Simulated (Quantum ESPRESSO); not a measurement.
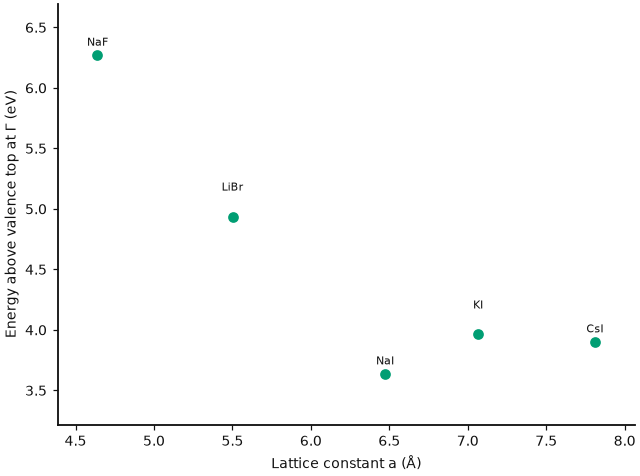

Lowest conduction level at Γ, counted from the valence-band top at Γ, for five rocksalt crystals against the lattice constant, each in its database cell. All by Quantum ESPRESSO with PBE, without spin-orbit coupling, no moments; potentials: SSSP 1.3 efficiency PBE (NaF, LiBr, NaI and CsI); PseudoDojo 0.4.1 SR PBE standard (KI).

Q: Does the value at Γ follow the lattice constant?

A: Loosely: it tends to fall by about 0.8 eV per Å (correlation −0.87). More than one element changes from compound to compound, so size isn't the only cause. The lowest value is 3.64 eV (NaI) and the highest 6.27 eV (NaF).

| compound | a (Å) | k mesh | Γ (eV) |
| --- | --- | --- | --- |
| NaF | 4.640 | 10×10×10 | 6.27 |
| LiBr | 5.501 | 8×8×8 | 4.94 |
| NaI | 6.473 | 7×7×7 | 3.64 |
| KI | 7.066 | 7×7×7 | 3.96 |
| CsI | 7.810 | 6×6×6 | 3.90 |

LDA, GGA and most meta-GGA functionals understate gaps. Spin-orbit coupling is left out, which matters for Cs, I and Br. The usual form of CsI is CsCl-type. The cells aren't all at rest for this functional, so they lie at different pressures.

Wall-clock times with 2 atoms in the input: PBE single point (4 runs), 11 to 82 s each; PBE band structure, 2.7 min. They ran on one thread of various AMD EPYC, Arm Neoverse and Intel Xeon processors. Each time covers all that its run computed. The hosts were shared, so the times are rough. The version of Quantum ESPRESSO was 7.5.
